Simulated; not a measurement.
```cif
data_structure
_symmetry_space_group_name_H-M 'P 1'
_symmetry_Int_Tables_number 1
_cell_length_a 4.6348
_cell_length_b 4.6348
_cell_length_c 4.6348
_cell_angle_alpha 90.000
_cell_angle_beta 90.000
_cell_angle_gamma 90.000
_cell_volume 99.56
loop_
_atom_site_label
_atom_site_type_symbol
_atom_site_fract_x
_atom_site_fract_y
_atom_site_fract_z
_atom_site_occupancy
Co1 Co 0.63608 0.63608 0.63608 1
Co2 Co 0.86392 0.36392 0.13608 1
Co3 Co 0.13608 0.86392 0.36392 1
Co4 Co 0.36392 0.13608 0.86392 1
Ge1 Ge 0.33948 0.33948 0.33948 1
Ge2 Ge 0.16052 0.66052 0.83948 1
Ge3 Ge 0.83948 0.16052 0.66052 1
Ge4 Ge 0.66052 0.83948 0.16052 1
```

Space group P2₁3; a structure taken from a database or generated by program, which may or may not match a known phase; computed without spin polarisation.

The calculation used DFT PBE, scalar-relativistic, plane waves, PAW.

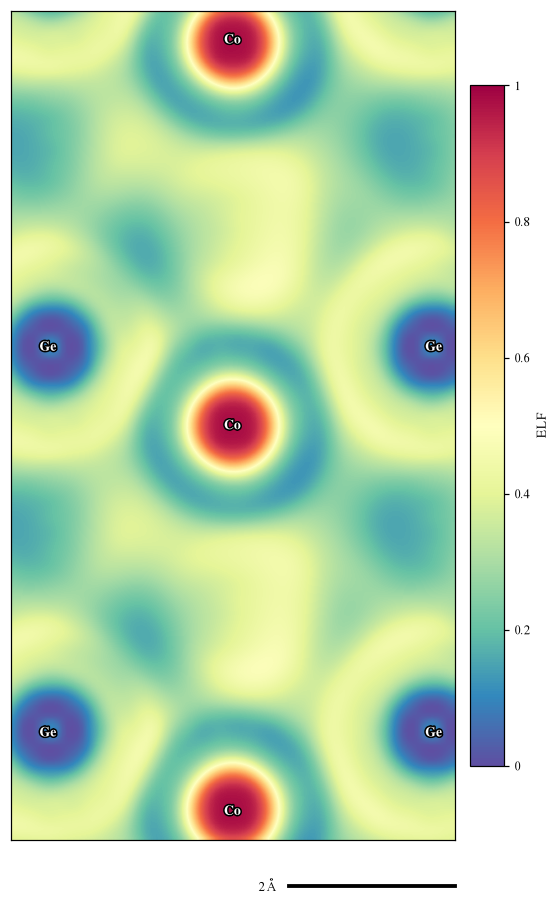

CoGe. ELF on the (010) plane of the conventional cell.

Core electrons are frozen (PAW), and the valence fields are smoothed inside the atomic spheres.

> Read the bonding off the picture.

The plane passes through Co and Ge nuclei.
Atoms just off the plane (Ge, 0.9 Å away) can leave unmarked features too.
Co–Ge (2.40 Å): the ELF is about 0.40 at the midpoint.
Co–Ge (2.61 Å): the ELF is about 0.40 at the midpoint.
The features right at Co lie inside the PAW spheres, where the map follows smoothed inner orbitals and isn't to be read closely.

The PBE single point behind this (8 atoms in its input) took 8.3 min on one thread of Intel Xeon at 2.5 GHz (Skylake/Cascade Lake), with a peak memory of 0.75 GiB. Launch command: `dft run input.yaml --threads 1 --pin off --max-ram 2560MiB --backend cpu --events-out ev --progress --plain --runs-dir out`. The host was shared with other jobs. The program was a development build.
